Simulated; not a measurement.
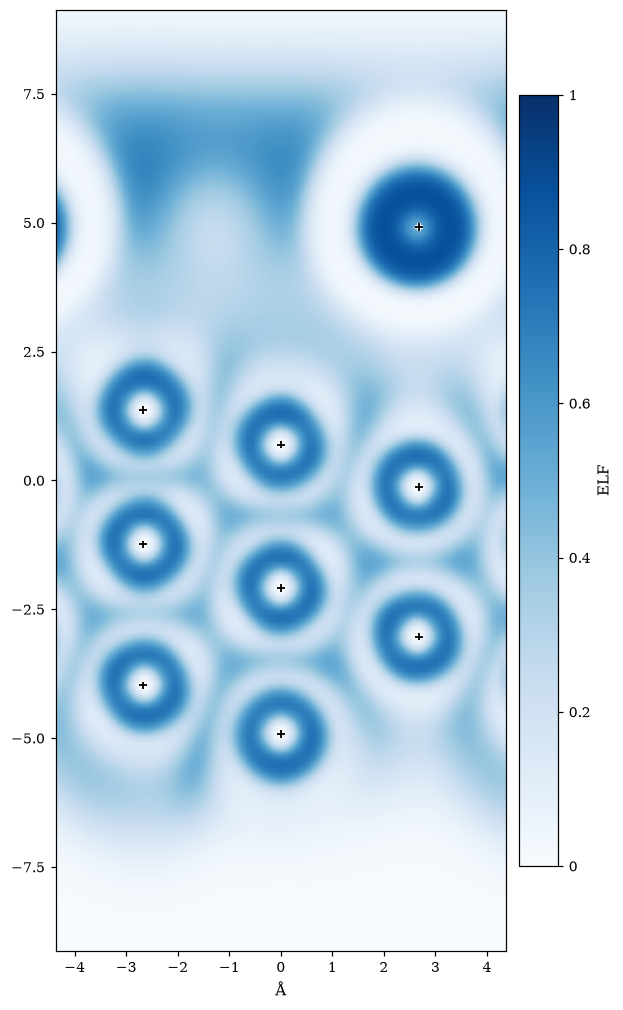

The ELF on a plane through atoms (crosses mark nuclei in the plane).

Theory: DFT PBEsol, scalar-relativistic, plane waves, PAW.

Candidates:
A. KTa₈ (slab), a = 4.64 Å, b = 4.64 Å, c = 25.63 Å, α = 90.00°, β = 90.00°, γ = 120.00°. Not relaxed (largest force component 2.0 eV/Å); computed without spin polarisation.
B. GaSb, a = 4.30 Å, b = 4.33 Å, c = 6.09 Å, α = 89.99°, β = 90.00°, γ = 90.00°. Space group Imm2.
C. Ti₃Al, a = 6.38 Å, b = 6.38 Å, c = 6.38 Å, α = 90.00°, β = 90.00°, γ = 90.00°. Space group Fm-3m; a structure from a database of computed crystals, not necessarily the ambient phase; spin-polarised.

Q: Which candidate gave the map?

A: Candidate A: KTa₈ on the (110) plane of the calculation cell, a cut from vacuum to vacuum, which holds Ta and K. Ta–Ta (2.60 Å): the ELF is about 0.35 at the midpoint. Ta–Ta (2.74 Å): the ELF is about 0.30 at the midpoint.

Wall time of the runs: PBEsol single point (2 runs, 4 to 9 atoms), 8.7 to 15 s each; PBEsol cell relaxation (2 atoms), 57 s. They ran on 2 threads of Arm Neoverse V1 or Arm Neoverse V2. Each time covers all that its run computed. The hosts were shared, and the program was a development build.
